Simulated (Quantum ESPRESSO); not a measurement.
**Run report: Mo, projected density-of-states run (part 1 of 2)**

- system: Mo (Im-3m, 1 atom in the cell)
- method: Kohn-Sham DFT of a periodic cell, N12, PseudoDojo 0.4.1 SR PBE standard (Quantum ESPRESSO 7.5)

The structure derives from a Materials Project entry.

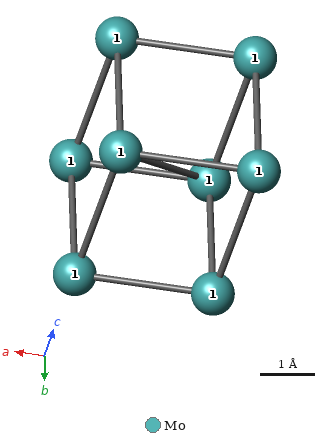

*The structure as given in the input (ball-and-stick view of the cell of the calculation, seen at an oblique angle; atoms are numbered from 1 in the order of the input).*

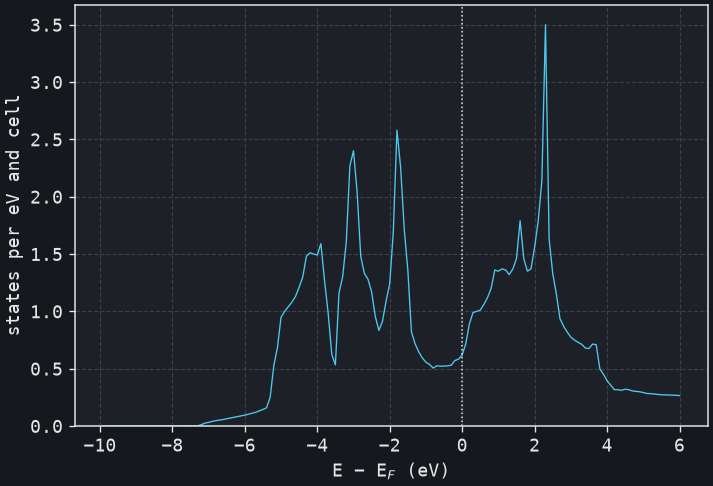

*Density of states from the levels on the mesh of the run, whose fine structure reflects that mesh, with energies from the Fermi level of the run.*

At the top of the window the curve may fall because the computed bands end.

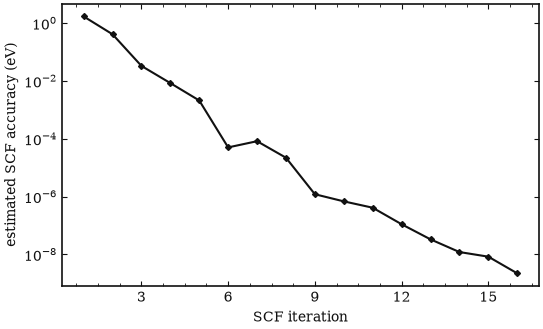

*Convergence of the self-consistent field: estimated SCF accuracy against the iteration.*

The field takes 16 iterations in all.

The input that produced these results follows, with the program's output.

Input:
```
&CONTROL
  calculation = 'scf'
  prefix = 'pwscf'
  outdir = './tmp'
  pseudo_dir = './pseudo'
  tprnfor = .true.
  tstress = .true.
  disk_io = 'low'
/
&SYSTEM
  ibrav = 0
  nat = 1
  ntyp = 1
  ecutwfc = 80
  nbnd = 32
  input_dft = 'XC-000I-000I-082L-080L-000I-000I'
  occupations = 'smearing'
  smearing = 'fd'
  degauss = 0.00367493
  noncolin = .true.
  starting_magnetization(1) = 0.0714
  angle1(1) = 90
  angle2(1) = 0
/
&ELECTRONS
  conv_thr = 2d-10
  electron_maxstep = 120
  mixing_beta = 0.3
/
ATOMIC_SPECIES
Mo    95.9500 Mo.upf
CELL_PARAMETERS angstrom
  -1.5838089719    1.5838089719    1.5838089719
   1.5838089719   -1.5838089719    1.5838089719
   1.5838089719    1.5838089719   -1.5838089719
ATOMIC_POSITIONS angstrom
Mo     0.0000000000    0.0000000000    0.0000000000
K_POINTS automatic
10 10 10 0 0 0
```

File nscf.in:
```
&CONTROL
  calculation = 'nscf'
  prefix = 'pwscf'
  outdir = './tmp'
  pseudo_dir = './pseudo'
  disk_io = 'low'
/
&SYSTEM
  ibrav = 0
  nat = 1
  ntyp = 1
  ecutwfc = 80
  nbnd = 32
  input_dft = 'XC-000I-000I-082L-080L-000I-000I'
  occupations = 'tetrahedra_opt'
  noncolin = .true.
  starting_magnetization(1) = 0.0714
  angle1(1) = 90
  angle2(1) = 0
/
&ELECTRONS
  conv_thr = 1d-08
  electron_maxstep = 120
  mixing_beta = 0.3
/
ATOMIC_SPECIES
Mo    95.9500 Mo.upf
CELL_PARAMETERS angstrom
  -1.5838089719    1.5838089719    1.5838089719
   1.5838089719   -1.5838089719    1.5838089719
   1.5838089719    1.5838089719   -1.5838089719
ATOMIC_POSITIONS angstrom
Mo     0.0000000000    0.0000000000    0.0000000000
K_POINTS automatic
15 15 15 0 0 0
```

File projwfc.in:
```
&PROJWFC
  prefix = 'pwscf'
  outdir = './tmp'
  filpdos = 'p'
  Emin = 6
  Emax = 31
  DeltaE = 0.05
/
```

Launched with:
```bash
OMP_NUM_THREADS=1 pw.x -in pw.in > pw.out
OMP_NUM_THREADS=1 pw.x -in nscf.in > nscf.out
OMP_NUM_THREADS=1 projwfc.x -in projwfc.in > projwfc.out
```

What the program printed:
```
This program is part of the open-source Quantum ESPRESSO suite
     for quantum simulation of materials; please cite
         "P. Giannozzi et al., J. Phys.:Condens. Matter 21 395502 (2009);
         "P. Giannozzi et al., J. Phys.:Condens. Matter 29 465901 (2017);
         "P. Giannozzi et al., J. Chem. Phys. 152 154105 (2020);
          URL
     in publications or presentations arising from this work. More details at

     IMPORTANT: XC functional enforced from input :
     Exchange-correlation= XC-000I-000I-082L-080L-000I-000I
                           (   0   0  82  80   0   0   0)
     Any further DFT definition will be discarded
     Please, verify this is what you really want

     Fixed quantization axis for GGA:     1.000000    0.000000    0.000000
     Message from routine setup:
     using ibrav=0 with symmetry is DISCOURAGED, use correct ibrav instead

     G-vector sticks info
     --------------------
     sticks:   dense  smooth     PW     G-vecs:    dense   smooth      PW
     Sum         645     645    229                10425    10425    2243

     Using Slab Decomposition

     bravais-lattice index     =            0
     lattice parameter (alat)  =       5.1840  a.u.
     unit-cell volume          =     107.2420 (a.u.)^3
     number of atoms/cell      =            1
     number of atomic types    =            1
     number of electrons       =        14.00
     number of Kohn-Sham states=           32
     kinetic-energy cutoff     =      80.0000  Ry
     charge density cutoff     =     320.0000  Ry
     scf convergence threshold =      2.0E-10
     mixing beta               =       0.3000
     number of iterations used =            8  plain     mixing
     Exchange-correlation= XC-000I-000I-082L-080L-000I-000I
                           (   0   0  82  80   0   0   0)
     Noncollinear calculation without spin-orbit

     celldm(1)=   5.183968  celldm(2)=   0.000000  celldm(3)=   0.000000
     celldm(4)=   0.000000  celldm(5)=   0.000000  celldm(6)=   0.000000

     crystal axes: (cart. coord. in units of alat)
               a(1) = (  -0.577350   0.577350   0.577350 )
               a(2) = (   0.577350  -0.577350   0.577350 )
               a(3) = (   0.577350   0.577350  -0.577350 )

     reciprocal axes: (cart. coord. in units 2 pi/alat)
               b(1) = ( -0.000000  0.866025  0.866025 )
               b(2) = (  0.866025 -0.000000  0.866025 )
               b(3) = (  0.866025  0.866025  0.000000 )

     PseudoPot. # 1 for Mo read from file:
     Mo.upf
     Pseudo is Norm-conserving + core correction, Zval = 14.0
     Generated using ONCVPSP code by D. R. Hamann
     Using radial grid of 1640 points,  6 beta functions with:
                l(1) =   0
                l(2) =   0
                l(3) =   1
                l(4) =   1
                l(5) =   2
                l(6) =   2

     atomic species   valence    mass     pseudopotential
     Mo               14.00    95.95000     Mo( 1.00)

     16 Sym. Ops., with inversion, found

   Cartesian axes

     site n.     atom                  positions (alat units)
         1        Mo     tau(   1) = (   0.0000000   0.0000000   0.0000000  )

     number of k points=   102  Fermi-Dirac smearing, width (Ry)=  0.0037

     Number of k-points >= 100: set verbosity='high' to print them.

     Dense  grid:    10425 G-vectors     FFT dimensions: (  30,  30,  30)

     WARNING: libxc functional with ID   82 depends
      on external parameters: check the user_guide of
      QE if you need to modify them or to check their
      default values.

     WARNING: libxc functional with ID   80 depends
      on external parameters: check the user_guide of
      QE if you need to modify them or to check their
      default values.
     Generating pointlists ...
     new r_m :   0.4125 (alat units)  2.1384 (a.u.) for type    1

     Initial potential from superposition of free atoms

     starting charge      13.9986, renormalised to      14.0000

 ==============================================================================
     atom number    1 relative position :    0.0000   0.0000   0.0000
     charge :    12.160890  (integrated on a sphere of radius 0.412)
     magnetization :          0.868288    0.000000    0.000000
     magnetization/charge:    0.071400    0.000000    0.000000
     polar coord.: r, theta, phi [deg] :     0.868288   90.000000    0.000000

 ==============================================================================
     Starting wfcs are   20 randomized atomic wfcs +   12 random wfcs

     Self-consistent Calculation

     iteration #  1     ecut=    80.00 Ry     beta= 0.30
     Davidson diagonalization with overlap
     ethr =  1.00E-02,  avg # of iterations =  6.6

     Threshold (ethr) on eigenvalues was too large:
     Diagonalizing with lowered threshold

     Davidson diagonalization with overlap
     ethr =  9.04E-04,  avg # of iterations =  1.1

     total energy              =    -140.84122624 Ry
     estimated scf accuracy    <       0.12649466 Ry

     total magnetization       =     0.19    -0.00    -0.00 Bohr mag/cell
     absolute magnetization    =     0.19 Bohr mag/cell

     iteration #  2     ecut=    80.00 Ry     beta= 0.30
     Davidson diagonalization with overlap
     ethr =  9.04E-04,  avg # of iterations =  1.0

     total energy              =    -140.84036107 Ry
     estimated scf accuracy    <       0.02981555 Ry

     total magnetization       =     0.20    -0.00    -0.00 Bohr mag/cell
     absolute magnetization    =     0.20 Bohr mag/cell

     iteration #  3     ecut=    80.00 Ry     beta= 0.30
     Davidson diagonalization with overlap
     ethr =  2.13E-04,  avg # of iterations =  2.2

     total energy              =    -140.84782928 Ry
     estimated scf accuracy    <       0.00245038 Ry

     total magnetization       =     0.12    -0.00     0.00 Bohr mag/cell
     absolute magnetization    =     0.12 Bohr mag/cell

     iteration #  4     ecut=    80.00 Ry     beta= 0.30
     Davidson diagonalization with overlap
     ethr =  1.75E-05,  avg # of iterations =  3.8

     total energy              =    -140.84845641 Ry
     estimated scf accuracy    <       0.00061653 Ry

     total magnetization       =     0.03    -0.00    -0.00 Bohr mag/cell
     absolute magnetization    =     0.03 Bohr mag/cell

     iteration #  5     ecut=    80.00 Ry     beta= 0.30
     Davidson diagonalization with overlap
     c_bands:  2 eigenvalues not converged
     ethr =  4.40E-06,  avg # of iterations =  2.9

     total energy              =    -140.84870373 Ry
     estimated scf accuracy    <       0.00015345 Ry

     total magnetization       =     0.03    -0.00     0.00 Bohr mag/cell
     absolute magnetization    =     0.03 Bohr mag/cell

     iteration #  6     ecut=    80.00 Ry     beta= 0.30
     Davidson diagonalization with overlap
     ethr =  1.10E-06,  avg # of iterations =  2.2

     total energy              =    -140.84878918 Ry
     estimated scf accuracy    <       0.00000367 Ry

     total magnetization       =     0.01    -0.00    -0.00 Bohr mag/cell
     absolute magnetization    =     0.01 Bohr mag/cell

     iteration #  7     ecut=    80.00 Ry     beta= 0.30
     Davidson diagonalization with overlap
     ethr =  2.62E-08,  avg # of iterations =  2.0

     total energy              =    -140.84882695 Ry
     estimated scf accuracy    <       0.00000600 Ry

     total magnetization       =     0.01     0.00     0.00 Bohr mag/cell
     absolute magnetization    =     0.01 Bohr mag/cell

     iteration #  8     ecut=    80.00 Ry     beta= 0.30
     Davidson diagonalization with overlap
     ethr =  2.62E-08,  avg # of iterations =  2.0

     total energy              =    -140.84880843 Ry
     estimated scf accuracy    <       0.00000164 Ry

     total magnetization       =     0.00     0.00     0.00 Bohr mag/cell
     absolute magnetization    =     0.00 Bohr mag/cell

     iteration #  9     ecut=    80.00 Ry     beta= 0.30
     Davidson diagonalization with overlap
     ethr =  1.17E-08,  avg # of iterations =  2.0

     total energy              =    -140.84882579 Ry
     estimated scf accuracy    <       0.00000009 Ry

     total magnetization       =    -0.00    -0.00     0.00 Bohr mag/cell
     absolute magnetization    =     0.00 Bohr mag/cell

     iteration # 10     ecut=    80.00 Ry     beta= 0.30
     Davidson diagonalization with overlap
     ethr =  6.77E-10,  avg # of iterations =  2.1

     total energy              =    -140.84882566 Ry
     estimated scf accuracy    <       0.00000005 Ry

     total magnetization       =     0.00     0.00     0.00 Bohr mag/cell
     absolute magnetization    =     0.00 Bohr mag/cell

     iteration # 11     ecut=    80.00 Ry     beta= 0.30
     Davidson diagonalization with overlap
     ethr =  3.41E-10,  avg # of iterations =  2.5

     total energy              =    -140.84882455 Ry
     estimated scf accuracy    <       0.00000003 Ry

     total magnetization       =    -0.00    -0.00    -0.00 Bohr mag/cell
     absolute magnetization    =     0.00 Bohr mag/cell

     iteration # 12     ecut=    80.00 Ry     beta= 0.30
     Davidson diagonalization with overlap
     ethr =  2.48E-10,  avg # of iterations =  3.0

     total energy              =    -140.84882529 Ry
     estimated scf accuracy    <          7.8E-09 Ry

     total magnetization       =    -0.00     0.00    -0.00 Bohr mag/cell
     absolute magnetization    =     0.00 Bohr mag/cell

     iteration # 13     ecut=    80.00 Ry     beta= 0.30
     Davidson diagonalization with overlap
     ethr =  5.56E-11,  avg # of iterations =  3.0

     total energy              =    -140.84882543 Ry
     estimated scf accuracy    <          2.4E-09 Ry

     total magnetization       =    -0.00     0.00    -0.00 Bohr mag/cell
     absolute magnetization    =     0.00 Bohr mag/cell

     iteration # 14     ecut=    80.00 Ry     beta= 0.30
     Davidson diagonalization with overlap
     ethr =  1.72E-11,  avg # of iterations =  3.0

     total energy              =    -140.84882546 Ry
     estimated scf accuracy    <          9.1E-10 Ry
```

Cost: the Quantum ESPRESSO run behind this took 5.8 min of wall time on one thread of Arm Neoverse V2. The host was shared, so the time is rough.
